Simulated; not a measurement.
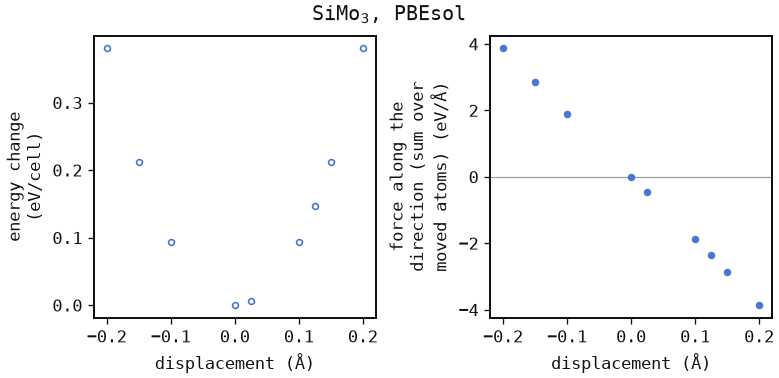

The picture above shows the energy change and force along the direction (sum over moved atoms) against displacement for SiMo₃, space group Pm-3n (No. 223).

Starting cell:
```
CELL_PARAMETERS angstrom
4.86159 0.00000 0.00000
0.00000 4.86159 0.00000
0.00000 0.00000 4.86159
ATOMIC_POSITIONS crystal
Si 0.00000 0.00000 0.00000
Si 0.50000 0.50000 0.50000
Mo 0.25000 0.00000 0.50000
Mo 0.50000 0.75000 0.00000
Mo 0.75000 0.00000 0.50000
Mo 0.50000 0.25000 0.00000
Mo 0.00000 0.50000 0.75000
Mo 0.00000 0.50000 0.25000
```

How it was computed, with an electronic-structure code: all atoms of one element of a crystal moved along a line, all else fixed, by plane-wave density functional theory with PAW datasets, free energies less that of the undisturbed cell; scalar-relativistic. Level: PBEsol, no spin polarisation.

wave cutoff 420 eV; k mesh 8×8×8; occupations Gaussian; smearing width 0.15 eV; k shift (0, 0, 0) (mesh steps); start relaxed; moved element Si; direction (0.5774, 0.5774, 0.5774) (Cartesian unit vector).

The points at displacement −0.15, −0.05, 0.1 and 0.2 follow from computed ones by symmetry.

The points at displacement −0.050 Å, 0.050 Å, 0.075 Å and 0.175 Å are left out of the plot. What values does the calculation give there?

```tsv
displacement (Å)	energy change (eV/cell)	force along the direction (sum over moved atoms) (eV/Å)
-0.050	0.0234	0.94
0.050	0.0234	-0.94
0.075	0.0527	-1.41
0.175	0.2900	-3.36
```

Cost: 9 of the runs behind this (PBEsol single point; inputs of 8 atoms) took 15 to 28 s of wall time each (median 19 s), on 2 threads of AMD EPYC (Zen 3) or Intel Xeon Platinum 8488C (Sapphire Rapids). Launch command: `dft run input.yaml --threads 2 --pin off --max-ram 5120MiB --backend cpu --events-out ev --progress --plain --runs-dir out`. The hosts were shared with other jobs. The program was a development build.
